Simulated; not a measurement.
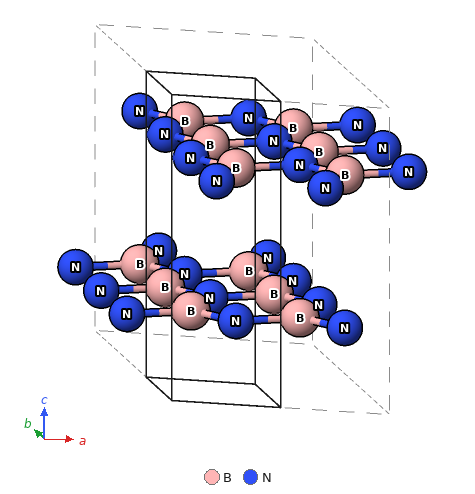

We look at a ball-and-stick model of the crystal slightly off an axis. The structure is repeated 2×3×1 times; solid lines mark one conventional unit cell. Some neighbours outside the box are added.

In words:

Chemical formula BN. Space group P6_3/mmc (No. 194), lattice primitive hexagonal. One cell contains 2 B, 2 N, 4 atoms in all. Each B has three N in a trigonal planar arrangement. Each N has three B in a trigonal planar arrangement. The bonds build BN layers parallel to (001).

Origin of the cell: a structure listed in the Materials Project. The final geometry of a relaxation with DFT r2SCAN, scalar-relativistic, plane waves, PAW is shown.

Run time: a run of the r2SCAN cell relaxation behind this (4 atoms in its input) took 26 s on one thread of Arm Neoverse V1, with a peak memory of 0.43 GiB. The host was shared, and the program was a development build.
